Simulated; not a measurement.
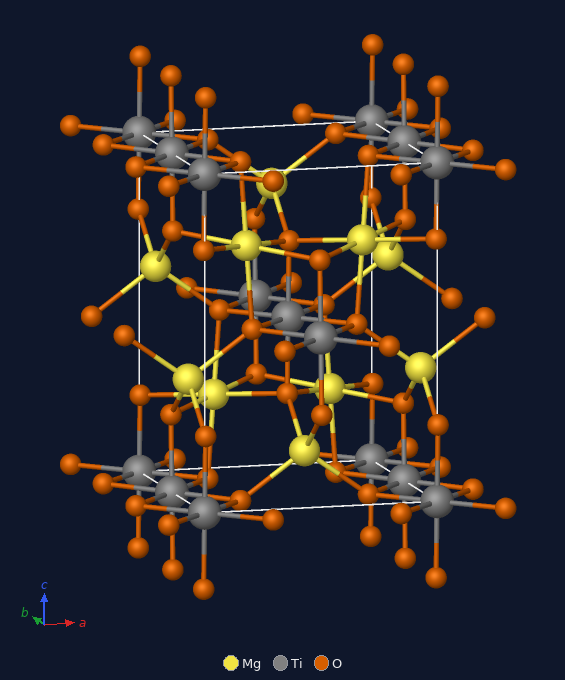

We look at a ball-and-stick model of the crystal slightly off an axis. The lines enclose the conventional unit cell; boundary atoms appear with their images. Some atoms of the next cells are drawn as well.

Mg₂TiO₄, space group Imma (No. 74), a = 5.932 Å, b = 5.970 Å, c = 8.461 Å, α = 90.00°, β = 90.00°, γ = 90.00°. The starting point was a structure listed in the Materials Project. Earlier steps of the study, as a rule a relaxation of our own, may have changed the cell and positions, so they can lie some per cent off the listed ones. The program was used for an electronic-structure calculation on it.

This one geometry was computed with an electronic-structure code (DFT, plane waves, PAW) at four levels of theory: HSE06, r2SCAN, PBE and PBE0. It was relaxed beforehand with r2SCAN.

### Which level gives the highest pressure at this volume, and what does that say about its equilibrium volume?

Highest: PBE (4.6 GPa), which points to the largest equilibrium volume. Lowest, with the smallest volume: HSE06 (-1.2 GPa) and PBE0 (-1.3 GPa). Levels within 0.5 GPa of each other can't be told apart.

### How does the band gap change with the level of theory?

PBE: a gap of 2.74 eV, indirect; r2SCAN: a gap of 3.13 eV, indirect; HSE06: a gap of 4.36 eV, indirect; PBE0: a gap of 5.12 eV, indirect.

### Collect the results in a table.

| level | cutoff (eV) | k-mesh of the run's cell | gap (eV) | pressure (GPa) |
| --- | --- | --- | --- | --- |
| HSE06 | 420 | 4×4×4 | 4.36 | -1.2 |
| r2SCAN | 500 | 6×6×6 | 3.13 | 0.0 |
| PBE | 420 | 6×6×6 | 2.74 | 4.6 |
| PBE0 | 420 | 4×4×4 | 5.12 | -1.3 |

Gaps are taken on the k-mesh, the band path or extra points of each run.

Wall time of the runs with 14 atoms in the input: r2SCAN single point, 10 s; PBE band structure, 11 s; PBE0 single point, 78 s; HSE06 single point, 1.7 min. They ran on one NVIDIA H100 GPU, with 2 threads of AMD EPYC 7R13 (Zen 3). This isn't a like-for-like benchmark. The hosts were shared, so the times are rough. The program was a development build.
